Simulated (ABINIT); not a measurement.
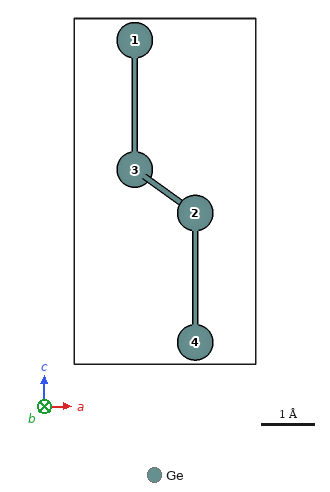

The input geometry (ball-and-stick view of the cell of the calculation, along the b axis; atoms are numbered from 1 in the order of the input). Near neighbours in the crystal (not all of them lie inside the picture): Ge has 4 Ge at 2.45 to 2.47 Å.

Ge: geometry relaxation (part 1 of 2)

The run: geometry relaxation of Ge (P6₃/mmc, 4 atoms in the cell). Method and program: Kohn-Sham DFT of a periodic cell, PBEsol, JTH PAW PBE v2.0, no spin polarisation (ABINIT 10.8.3).

The structure derives from a Materials Project entry.

### The program's output
```
.Version 10.8.3 of ABINIT
 Symmetries : space group P6_3/m m c (#194); Bravais hP (primitive hexag.)
================================================================================
 Values of the parameters that define the memory need of the present run
     intxc =       0    ionmov =      22      iscf =      17    lmnmax =      18
     lnmax =       6     mgfft =      60  mpssoang =       3    mqgrid =    4022
     natom =       4  nloc_mem =       2    nspden =       1   nspinor =       1
    nsppol =       1      nsym =      24    n1xccc =       1    ntypat =       1
    occopt =       3   xclevel =       2
       mpw =        3851          nfft =       77760          nkpt =          14
 PAW method is used; the additional fine FFT grid is defined by:
   mgfftf=        90    nfftf =    225000
================================================================================
================================================================================

--------------------------------------------------------------------------------
------------- Echo of variables that govern the present computation ------------
--------------------------------------------------------------------------------
 -outvars: echo values of preprocessed input variables --------
            acell      1.8897261259E+00  1.8897261259E+00  1.8897261259E+00 Bohr
              amu      7.26100000E+01
          chkprim           0
      chksymtnons           0
          dilatmx      1.08000000E+00
             ecut      2.20000000E+01 Hartree
           ecutsm      5.00000000E-01 Hartree
           enunit           2
           ionmov          22
              ixc     -116133
         kptrlatt        6    0    0      0    6    0      0    0    3
          kptrlen      3.74130508E+01
            natom           4
            nband          34
            ngfft          36      36      60
          ngfftdg          50      50      90
             nkpt          14
            nstep         100
             nsym          24
            ntime          60
           ntypat           1
           occopt           3
          optcell           2
        pawecutdg      4.40000000E+01 Hartree
          pawovlp     -1.0000000000E+00
         pawxcdev           0
           prtden           0
        prtebands           0
           prteig           0
            prtwf           0
            rprim      3.9975858431E+00  0.0000000000E+00  0.0000000000E+00
                      -1.9987929216E+00  3.4620108940E+00  0.0000000000E+00
                       0.0000000000E+00  0.0000000000E+00  6.5993779500E+00
          spgroup         194
           tolmxf      5.00000000E-04
           tolsym      1.00000000E-06
           tolvrs      1.00000000E-09
           tsmear      1.83746611E-03 Hartree
            typat      1  1  1  1
           useylm           1
           xangst     -3.3333577440E-11  2.3080072627E+00  6.1842688277E+00
                       1.9987929215E+00  1.1540036313E+00  2.8845798527E+00
                      -3.3333577440E-11  2.3080072627E+00  3.7147980973E+00
                       1.9987929215E+00  1.1540036313E+00  4.1510912228E-01
            xcart     -6.2991332158E-11  4.3615016230E+00  1.1686574373E+01
                       3.7771712041E+00  2.1807508115E+00  5.4510659100E+00
                      -6.2991332158E-11  4.3615016230E+00  7.0199510169E+00
                       3.7771712041E+00  2.1807508115E+00  7.8444255347E-01
             xred      3.3333333333E-01  6.6666666667E-01  9.3709875000E-01
                       6.6666666667E-01  3.3333333333E-01  4.3709875000E-01
                       3.3333333333E-01  6.6666666667E-01  5.6290125000E-01
                       6.6666666667E-01  3.3333333333E-01  6.2901250000E-02
            znucl       32.00000

================================================================================

 chkinp: Checking input parameters for consistency.

================================================================================
== DATASET  1 ==================================================================

--- !DatasetInfo
iteration_state: {dtset: 1, }
dimensions: {natom: 4, nkpt: 14, mband: 34, nsppol: 1, nspinor: 1, nspden: 1, mpw: 3851, }
cutoff_energies: {ecut:  22.0, pawecutdg:  44.0, }
electrons: {nelect:   5.60000000E+01, charge:   0.00000000E+00, occopt:   3.00000000E+00, tsmear:   1.83746611E-03, }
meta: {optdriver: 0, ionmov: 22, optcell: 2, iscf: 17, paral_kgb: 0, }
...

 Real(R)+Recip(G) space primitive vectors, cartesian coordinates (Bohr,Bohr^-1):
 R(1)=  7.5543424  0.0000000  0.0000000  G(1)=  0.1323742  0.0764263  0.0000000
 R(2)= -3.7771712  6.5422524  0.0000000  G(2)=  0.0000000  0.1528526  0.0000000
 R(3)=  0.0000000  0.0000000 12.4710169  G(3)=  0.0000000  0.0000000  0.0801859
 Unit cell volume ucvol=  6.1634777E+02 bohr^3
 Angles (23,13,12)=  9.00000000E+01  9.00000000E+01  1.20000000E+02 degrees

 Coarse grid specifications (used for wave-functions):

 getcut: wavevector=  0.0000  0.0000  0.0000  ngfft=  36  36  60
         ecut(hartree)=     25.661   => boxcut(ratio)=   2.08980

 Fine grid specifications (used for densities):

 getcut: wavevector=  0.0000  0.0000  0.0000  ngfft=  50  50  90
         ecut(hartree)=     51.322   => boxcut(ratio)=   2.05293

--- Pseudopotential description ------------------------------------------------
- pspini: atom type   1  psp file is ./Ge.GGA_PBE-JTH.xml
 Pseudopotential format is: paw10
 basis_size (lnmax)=  6 (lmn_size= 18), orbitals=   0   0   1   1   2   2
 Spheres core radius: rc_sph= 2.30476891
 Shapefunction is SIN type: shapef(r)=[sin(pi*r/rshp)/(pi*r/rshp)]**2
 Radius for shape functions =  1.99988291
 Compensation charge density is not taken into account in XC energy/potential

   4.53893937E+03                                ecore*ucvol(ha*bohr**3)
--------------------------------------------------------------------------------

================================================================================

=== [ionmov=22] Limited-memory Broyden-Fletcher-Goldfarb-Shanno method
================================================================================

--- Iteration: ( 1/60) Internal Cycle: (1/1)
--------------------------------------------------------------------------------

---SELF-CONSISTENT-FIELD CONVERGENCE--------------------------------------------

--- !BeginCycle
iteration_state: {dtset: 1, itime: 1, icycle: 1, }
solver: {iscf: 17, nstep: 100, nline: 4, wfoptalg: 10, }
tolerances: {tolvrs: 1.00E-09, }
...

     iter   Etot(hartree)      deltaE(h)  residm     nres2
 ETOT  1  -379.66386231090    -3.797E+02 4.121E+00 6.277E+00
 ETOT  2  -382.24151071950    -2.578E+00 3.636E-01 3.773E+00
 ETOT  3  -382.23137673207     1.013E-02 7.737E-02 1.153E+00
 ETOT  4  -382.22640435933     4.972E-03 4.783E-02 1.385E-01
 ETOT  5  -382.22574620807     6.582E-04 4.027E-02 2.026E-02
 ETOT  6  -382.22583237019    -8.616E-05 1.800E-02 2.308E-03
 ETOT  7  -382.22583296782    -5.976E-07 1.348E-02 1.592E-04
 ETOT  8  -382.22583293917     2.864E-08 1.255E-02 1.065E-05
 ETOT  9  -382.22583308259    -1.434E-07 5.384E-03 2.483E-06
 ETOT 10  -382.22583306564     1.695E-08 3.024E-03 2.139E-07
 ETOT 11  -382.22583306606    -4.204E-10 2.212E-03 1.122E-08
 ETOT 12  -382.22583306604     2.183E-11 9.418E-04 1.647E-09
 ETOT 13  -382.22583306603     2.842E-12 8.175E-04 2.199E-11

 At SCF step   13       nres2   =  2.20E-11 < tolvrs=  1.00E-09 =>converged.

 Cartesian components of stress tensor (hartree/bohr^3)
  sigma(1 1)= -1.37545608E-05  sigma(3 2)=  0.00000000E+00
  sigma(2 2)= -1.37545613E-05  sigma(3 1)=  0.00000000E+00
  sigma(3 3)=  4.46645015E-06  sigma(2 1)=  1.72360548E-13

--- !ResultsGS
iteration_state: {dtset: 1, itime: 1, icycle: 1, }
comment   : Summary of ground state results
lattice_vectors:
- [  7.5543424,   0.0000000,   0.0000000, ]
- [ -3.7771712,   6.5422524,   0.0000000, ]
- [  0.0000000,   0.0000000,  12.4710169, ]
lattice_lengths: [   7.55434,    7.55434,   12.47102, ]
lattice_angles: [ 90.000,  90.000, 120.000, ] # degrees, (23, 13, 12)
lattice_volume:   6.1634777E+02
convergence: {deltae:  2.842E-12, res2:  2.199E-11, residm:  8.175E-04, diffor: null, }
etotal    :  -3.82225833E+02
entropy   :   0.00000000E+00
fermie    :   2.49850006E-01
cartesian_stress_tensor: # hartree/bohr^3
- [ -1.37545608E-05,   1.72360548E-13,   0.00000000E+00, ]
- [  1.72360548E-13,  -1.37545613E-05,   0.00000000E+00, ]
- [  0.00000000E+00,   0.00000000E+00,   4.46645015E-06, ]
pressure_GPa:   2.2598E-01
xred      :
- [  3.3333E-01,   6.6667E-01,   9.3710E-01, Ge]
- [  6.6667E-01,   3.3333E-01,   4.3710E-01, Ge]
- [  3.3333E-01,   6.6667E-01,   5.6290E-01, Ge]
- [  6.6667E-01,   3.3333E-01,   6.2901E-02, Ge]
cartesian_forces: # hartree/bohr
- [ -1.24752861E-27,  -3.90998817E-28,  -4.32882357E-04, ]
- [  4.63367769E-28,   1.02894426E-28,  -4.32882357E-04, ]
- [  7.48517166E-28,   9.26049830E-28,   4.32882357E-04, ]
- [  3.56436746E-29,  -6.37945438E-28,   4.32882357E-04, ]
force_length_stats: {min:   4.32882357E-04, max:   4.32882357E-04, mean:   4.32882357E-04, }
...

 Integrated electronic density in atomic spheres:
 ------------------------------------------------
 Atom  Sphere_radius  Integrated_density
    1        2.30477         12.37704030
    2        2.30477         12.37704030
    3        2.30477         12.37704030
    4        2.30477         12.37704030

---OUTPUT-----------------------------------------------------------------------

 Cartesian coordinates (xcart) [bohr]
 -6.29913321577183E-11  4.36150162304610E+00  1.16865743733844E+01
  3.77717120410108E+00  2.18075081152305E+00  5.45106590995705E+00
 -6.29913321577183E-11  4.36150162304610E+00  7.01995101689769E+00
  3.77717120410108E+00  2.18075081152305E+00  7.84442553470322E-01
 Reduced coordinates (xred)
  3.33333333333333E-01  6.66666666666667E-01  9.37098750000000E-01
  6.66666666666666E-01  3.33333333333333E-01  4.37098750000000E-01
  3.33333333333333E-01  6.66666666666667E-01  5.62901250000000E-01
  6.66666666666666E-01  3.33333333333333E-01  6.29012500000000E-02
 Cartesian forces (fcart) [Ha/bohr]; max,rms= 4.32882E-04 2.49925E-04 (free atoms)
 -1.24752860960199E-27 -3.90998816951489E-28 -4.32882356990609E-04
  4.63367769280738E-28  1.02894425515501E-28 -4.32882356990609E-04
  7.48517165761192E-28  9.26049829590086E-28  4.32882356990609E-04
  3.56436745600567E-29 -6.37945438154097E-28  4.32882356990609E-04
 Gradient of E wrt nuclear positions in reduced coordinates (gred)
  9.42425828104035E-27 -2.15411617852351E-27  5.39848320136666E-03
 -3.50043879010070E-27  1.07705808926175E-27  5.39848320136666E-03
 -5.65455496862421E-27 -3.23117426778526E-27 -5.39848320136666E-03
 -2.69264522315439E-28  4.30823235704702E-27 -5.39848320136666E-03
 Scale of Primitive Cell (acell) [bohr]
  1.88972612590778E+00  1.88972612590778E+00  1.88972612590778E+00
 Real space primitive translations (rprimd) [bohr]
  7.55434240826516E+00  0.00000000000000E+00  0.00000000000000E+00
 -3.77717120422707E+00  6.54225243456916E+00  0.00000000000000E+00
  0.00000000000000E+00  0.00000000000000E+00  1.24710169268547E+01
 Unitary Cell Volume (ucvol) [Bohr^3]=  6.16347774181213E+02
 Angles (23,13,12)= [degrees]
  9.00000000000000E+01  9.00000000000000E+01  1.20000000000145E+02
 Lengths [Bohr]
  7.55434240826516E+00  7.55434240842101E+00  1.24710169268547E+01
 Stress tensor in cartesian coordinates (strten) [Ha/bohr^3]
 -1.37545608344617E-05  1.72360547846501E-13  0.00000000000000E+00
  1.72360547846501E-13 -1.37545612920280E-05  0.00000000000000E+00
  0.00000000000000E+00  0.00000000000000E+00  4.46645014952861E-06
 Total energy (etotal) [Ha]= -3.82225833066035E+02

--- Iteration: ( 2/60) Internal Cycle: (1/1)
--------------------------------------------------------------------------------

---SELF-CONSISTENT-FIELD CONVERGENCE--------------------------------------------

--- !BeginCycle
iteration_state: {dtset: 1, itime: 2, icycle: 1, }
solver: {iscf: 17, nstep: 100, nline: 4, wfoptalg: 10, }
tolerances: {tolvrs: 1.00E-09, }
...

     iter   Etot(hartree)      deltaE(h)  residm     nres2
 ETOT  1  -382.22586812376    -3.822E+02 4.673E-04 6.585E-03
 ETOT  2  -382.22584346348     2.466E-05 2.907E-04 6.264E-04
 ETOT  3  -382.22584066385     2.800E-06 5.922E-05 1.262E-04
 ETOT  4  -382.22584011574     5.481E-07 2.785E-04 1.420E-05
 ETOT  5  -382.22584017932    -6.358E-08 5.959E-05 4.622E-06
 ETOT  6  -382.22584020392    -2.460E-08 2.746E-04 3.981E-07
 ETOT  7  -382.22584020751    -3.584E-09 5.962E-05 6.025E-08
 ETOT  8  -382.22584020807    -5.678E-10 2.745E-04 5.602E-09
 ETOT  9  -382.22584020812    -4.684E-11 6.132E-05 1.781E-09
 ETOT 10  -382.22584020812     1.137E-12 2.744E-04 1.592E-10

 At SCF step   10       nres2   =  1.59E-10 < tolvrs=  1.00E-09 =>converged.

 Cartesian components of stress tensor (hartree/bohr^3)
  sigma(1 1)= -1.08053596E-05  sigma(3 2)=  0.00000000E+00
  sigma(2 2)= -1.08053601E-05  sigma(3 1)=  0.00000000E+00
  sigma(3 3)=  3.25366848E-06  sigma(2 1)=  1.72167990E-13

--- !ResultsGS
iteration_state: {dtset: 1, itime: 2, icycle: 1, }
comment   : Summary of ground state results
lattice_vectors:
- [  7.5574596,   0.0000000,   0.0000000, ]
- [ -3.7787298,   6.5449520,   0.0000000, ]
- [  0.0000000,   0.0000000,  12.4693459, ]
lattice_lengths: [   7.55746,    7.55746,   12.46935, ]
lattice_angles: [ 90.000,  90.000, 120.000, ] # degrees, (23, 13, 12)
lattice_volume:   6.1677388E+02
convergence: {deltae:  1.137E-12, res2:  1.592E-10, residm:  2.744E-04, diffor: null, }
etotal    :  -3.82225840E+02
entropy   :   0.00000000E+00
fermie    :   2.49477848E-01
cartesian_stress_tensor: # hartree/bohr^3
- [ -1.08053596E-05,   1.72167990E-13,   0.00000000E+00, ]
- [  1.72167990E-13,  -1.08053601E-05,   0.00000000E+00, ]
- [  0.00000000E+00,   0.00000000E+00,   3.25366848E-06, ]
pressure_GPa:   1.8003E-01
xred      :
- [  3.3333E-01,   6.6667E-01,   9.3706E-01, Ge]
- [  6.6667E-01,   3.3333E-01,   4.3706E-01, Ge]
- [  3.3333E-01,   6.6667E-01,   5.6294E-01, Ge]
- [  6.6667E-01,   3.3333E-01,   6.2936E-02, Ge]
cartesian_forces: # hartree/bohr
- [  3.91918700E-28,  -2.67415161E-28,  -2.28981748E-04, ]
- [  1.06886918E-28,  -2.67415161E-28,  -2.28981748E-04, ]
- [ -8.90724318E-28,  -1.17251263E-27,   2.28981748E-04, ]
- [  3.91918700E-28,   1.70734295E-27,   2.28981748E-04, ]
force_length_stats: {min:   2.28981748E-04, max:   2.28981748E-04, mean:   2.28981748E-04, }
...

 Integrated electronic density in atomic spheres:
 ------------------------------------------------
 Atom  Sphere_radius  Integrated_density
    1        2.30477         12.37619587
    2        2.30477         12.37619587
    3        2.30477         12.37619587
    4        2.30477         12.37619587

---OUTPUT-----------------------------------------------------------------------
```

The command was `abinit run.abi > log 2>&1`.
